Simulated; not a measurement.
```
CELL_PARAMETERS angstrom
2.73043 0.00000 0.00000
0.00000 2.73043 0.00000
0.00000 0.00000 9.02232
ATOMIC_POSITIONS crystal
Fe 0.50000 0.50000 0.16037
Fe 0.00000 0.00000 0.66037
Fe 0.00000 0.00000 0.33963
Fe 0.50000 0.50000 0.83963
Si 0.00000 0.00000 0.00000
Si 0.50000 0.50000 0.50000
```

Space group I4/mmm; a cell that goes back to a database of computed crystals (as listed there, or changed since), not necessarily the ambient phase; not relaxed (largest force 0.8 eV/Å); computed pressure about −4 GPa in this cell; spin-polarised.

Level of theory: Kohn-Sham DFT of a periodic cell, r2SCAN, built-in PAW.

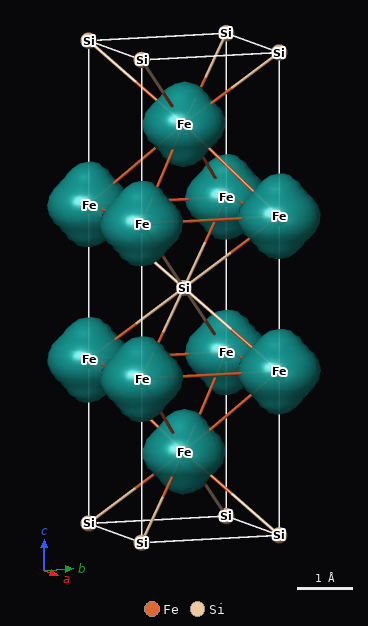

Fe$_{2}$Si. Isosurfaces of the magnetisation density (up minus down) at +0.3 (teal) and −0.3 e/Å³ (pink), seen slightly off an axis. Sticks mark near contacts.

Question: Describe the spin distribution.

Answer: The largest spin moments sit on Fe: +2.1 μB (×4) in one cell of 6 atoms, with smaller moments on other sites: Si (up to −0.12 μB): parallel moments (a ferromagnetic arrangement) in this solution. The cell of the calculation (3 atoms) carries 3.8 μB of net spin moment. Only one sign reaches the isovalue.

A run of the r2SCAN single point behind this (3 atoms in its input) needed 24 s on 2 threads of AMD EPYC 9R45 (Zen 5), with a peak memory of 0.82 GiB. Command: `dft run input.yaml --threads 2 --pin off --max-ram 5632MiB --backend cpu --events-out ev --progress --plain --runs-dir out`. The host was shared, and the program was a development build.
